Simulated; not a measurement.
NbAs

Input file:

```
crystal:
  lattice:
    - [-1.72585, 1.72585, 5.84]
    - [1.72585, -1.72585, 5.84]
    - [1.72585, 1.72585, -5.84]
  atoms:
    - { symbol: Nb, position: [0.75, 0.75, 0.0] }
    - { symbol: Nb, position: [0.5, 0.0, 0.5] }
    - { symbol: As, position: [0.166, 0.166, 0.0] }
    - { symbol: As, position: [0.916, 0.416, 0.5] }
basis:
  ecutwfc: 420
kpoints:
  mp_grid: { grid: [18, 18, 18] }
hamiltonian:
  xc: pbe
scf:
  occupations: { method: gaussian, width: 0.1 }
output:
  forces: true
  stress: true
  eigenvalues: true
  write_density: true
  write_potential: true
  elf: true
  volumetric_format: npy
relax:
  adjacent_minimum: "off"
  f_tol: 0.005
  max_steps: 80
  cell: { stress_tol: 0.05 }
```

Command:

```sh
dft run input.yaml --threads 1 --pin off --max-ram 2560MiB --backend cpu --events-out ev --progress --plain --runs-dir out
```

Below, planes, directions and counts refer to the conventional cell (a = 3.47 Å, b = 3.47 Å, c = 11.75 Å, α = 90.00°, β = 90.00°, γ = 90.00°).

The fields are those of the run's last geometry, not of the input's.

Space group I4₁md.

These are results of an electronic-structure code, DFT PBE, scalar-relativistic, plane waves, PAW, not measurements.

**What will maps of the valence pseudo-density and electron localisation function show?**

Nb–As (2.63 Å): ρ is about 0.39 e/Å³ halfway; the ELF is about 0.40 at the midpoint.

**Does the calculation make it a metal, or give it a gap?**

It has no gap at the Fermi level in this calculation.

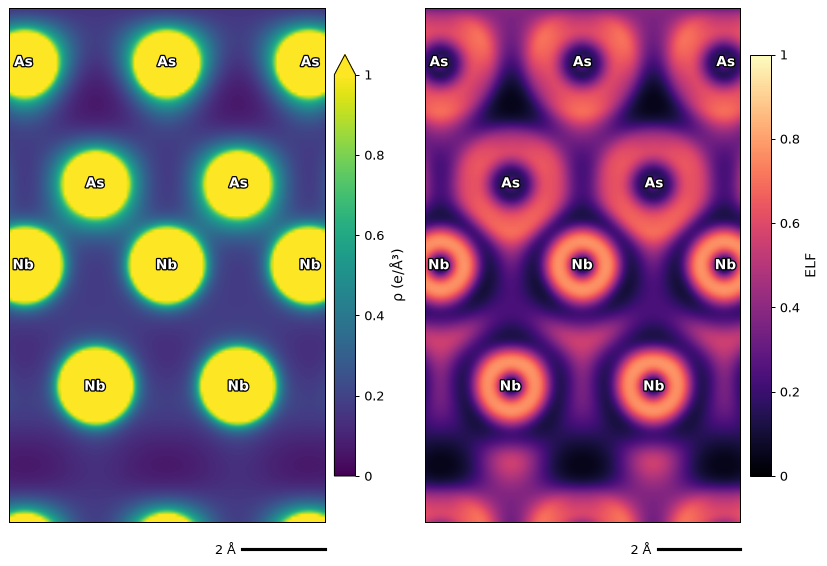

Computed valence pseudo-density and electron localisation function on the (010) plane of the conventional cell, in this order. 

In a PAW calculation such maps are meaningful between the atoms, not at the nuclei.

Time and hardware: a run of the PBE cell relaxation behind this (4 atoms in its input) took 12 min (wall time) on one thread of Arm Neoverse V1. The host was shared, and the program was a development build.
